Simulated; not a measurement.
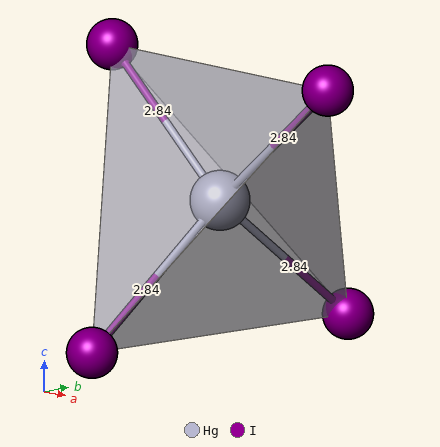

Coordination of Hg in HgI₂ (P4_2/nmc); bond lengths in Å. The shape measure S (0 to 100) is the computed least-squares distance from an ideal polyhedron; S = 0 means ideal. Origin: the end point of a relaxation with DFT PBE+D3(BJ), scalar-relativistic, plane waves, PAW.

Name the coordination polyhedron and say how regular it is.

Answer. HgI4: a slightly distorted tetrahedron (coordination number 4, S = 0.41; next best see-saw, S = 8.8).

Does the central atom sit at the centroid of its ligands?

Answer. Yes, to within 0.01 Å; the site symmetry is -4m2.

Estimate τ4 from the two largest angles.

Answer. The largest angles are 113.3° and 113.3°, so τ4 = 0.95 (1 for a tetrahedron, 0 for a square plane).

Run time: the PBE+D3(BJ) cell relaxation behind this took 2.1 min (wall time) on one thread of Intel Xeon Platinum 8259CL (Skylake/Cascade Lake). Shared host; development build.
